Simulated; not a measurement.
Input file:

```
crystal:
  lattice:
    - [5.0389386951, -7.1360084063, 0.0177600884]
    - [5.0389386951, 7.1360084063, 0.0177600884]
    - [-1.1521079897, 0.0, 9.005916243]
  atoms:
    - { symbol: Hf, position: [0.9584404974, 0.3349313583, 0.6595913736] }
    - { symbol: Hf, position: [0.7024829503, 0.5809728216, 0.6623937514] }
    - { symbol: Hf, position: [0.4566488309, 0.8268018053, 0.6624120086] }
    - { symbol: Hf, position: [0.2105778774, 0.0827300541, 0.6595723698] }
    - { symbol: Hf, position: [0.2969903222, 0.421314071, 0.3535178353] }
    - { symbol: Hf, position: [0.0468269595, 0.6717895115, 0.3509864011] }
    - { symbol: Hf, position: [0.7963656155, 0.9206841049, 0.3530598812] }
    - { symbol: Hf, position: [0.5474597286, 0.1711493375, 0.3510374564] }
    - { symbol: S, position: [0.256435053, 0.6296478877, 0.1806373686] }
    - { symbol: S, position: [0.007569153, 0.8828537274, 0.182396496] }
    - { symbol: S, position: [0.7592764186, 0.126192472, 0.1809865702] }
    - { symbol: S, position: [0.5053351694, 0.3806798936, 0.1806017679] }
    - { symbol: S, position: [0.9593342539, 0.083950864, 0.813216703] }
    - { symbol: S, position: [0.7515635102, 0.3724151517, 0.8333741043] }
    - { symbol: S, position: [0.4735955796, 0.5978464464, 0.8216948744] }
    - { symbol: S, position: [0.2480162702, 0.8758124367, 0.8333194098] }
    - { symbol: S, position: [0.0568916283, 0.1812071597, 0.4541781235] }
    - { symbol: S, position: [0.8081581264, 0.4340295358, 0.4534951473] }
    - { symbol: S, position: [0.557757875, 0.6820830998, 0.452629075] }
    - { symbol: S, position: [0.3097221175, 0.9324612014, 0.4535115953] }
    - { symbol: S, position: [0.1933703998, 0.5712025591, 0.5562385146] }
    - { symbol: S, position: [0.9456638165, 0.818106872, 0.5574164488] }
    - { symbol: S, position: [0.6938195068, 0.0700182147, 0.5574586235] }
    - { symbol: S, position: [0.4468578852, 0.3176940276, 0.5562653097] }
    - { symbol: S, position: [0.2199331307, 0.3442309247, 0.815592074] }
    - { symbol: S, position: [0.9545161869, 0.5821956158, 0.8283823741] }
    - { symbol: S, position: [0.7094121547, 0.8337271785, 0.830376091] }
    - { symbol: S, position: [0.457816793, 0.0787992877, 0.8283881212] }
    - { symbol: S, position: [0.0481468702, 0.4207859389, 0.1801530643] }
    - { symbol: S, position: [0.7985432394, 0.673909701, 0.1809977671] }
    - { symbol: S, position: [0.5495061658, 0.9229282843, 0.1810528143] }
    - { symbol: S, position: [0.2968129506, 0.1718398865, 0.179990457] }
    - { symbol: H, position: [0.0045317011, 0.1293863309, -0.0414018062] }
  host:
    lattice:
      - [5.0389386951, 0.0, 0.0177600884]
      - [0.0, 3.5680042031, 0.0]
      - [-1.1521079897, 0.0, 9.005916243]
    atoms:
      - { symbol: Hf, position: [0.2838760568, 0.75, 0.6526329099] }
      - { symbol: Hf, position: [0.7161239432, 0.25, 0.3473670901] }
      - { symbol: S, position: [0.8856724167, 0.75, 0.1765573062] }
      - { symbol: S, position: [0.1143275833, 0.25, 0.8234426938] }
      - { symbol: S, position: [0.238155745, 0.25, 0.446670725] }
      - { symbol: S, position: [0.761844255, 0.75, 0.553329275] }
      - { symbol: S, position: [0.5294644393, 0.25, 0.823746507] }
      - { symbol: S, position: [0.4705355607, 0.75, 0.176253493] }
total_charge: -1
basis:
  ecutwfc: 420
  xc_grid: 2
kpoints:
  mp_grid: { grid: [2, 2, 2], shift: [0.5, 0.5, 0.5] }
hamiltonian:
  xc: pbesol
scf:
  occupations: { method: gaussian, width: 0.01 }
output:
  forces: true
  stress: false
  eigenvalues: true
  charged_corrections:
    defect_position: [0.02083333, 0.14583333, 0.1]
    epsilon: [[10.6802, 0.0, 0.0204], [0.0, 15.9022, 0.0], [0.0204, 0.0, 5.9803]]
  write_density: true
  write_potential: true
  elf: true
  volumetric_format: npy
relax:
  adjacent_minimum: "off"
  f_tol: 0.025
  max_steps: 45
```

Launched as:

```sh
dft run input.yaml --threads 4 --pin off --max-ram 10240MiB --backend cpu --events-out ev --progress --plain --runs-dir out
```

The fields are those of the run's last geometry, not of the input's.

All numbers below come from DFT PBEsol, scalar-relativistic, plane waves, PAW.

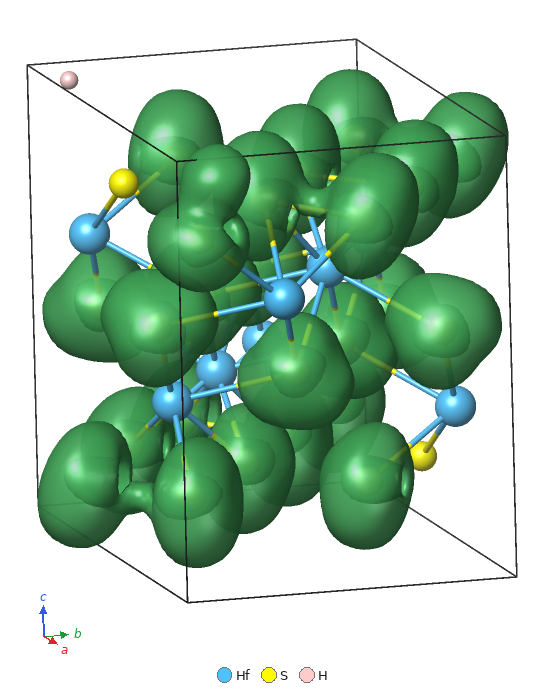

Hf$_{8}$HS$_{24}$ (cell charge −1, with a compensating background) (cell with a defect). Isosurface of the electron localisation function at 0.7 (green), seen slightly off an axis. Core shells and regions of very low density are left out. Sticks mark near contacts.

Core electrons are frozen (PAW), and the valence fields are smoothed inside the atomic spheres.

### Describe the localisation domains.

The ELF exceeds this value in four regions between bonded S–S atoms, 15 regions wrapped around S (the valence shell of each) and one joined region spread over several atoms (H, S), in which their bonds and any lone pairs are merged, counted in one cell of 33 atoms. Any copies at cell faces, edges or corners count once. Along the contacts the grid gives the following. S–H (1.37 Å): the ELF climbs to about 1 towards the hydrogen, as it does in any bond to H (a covalent bond by its length). S–S (2.08 Å): the ELF peaks at about 0.75 between the atoms.

The PBEsol relaxation behind this (33 atoms in its input) took 4.9 min of wall time on 4 threads of Intel Xeon Platinum 8259CL (Skylake/Cascade Lake), with a peak memory of 2.7 GiB. The machine was shared, so the time is rough. The program was a development build.
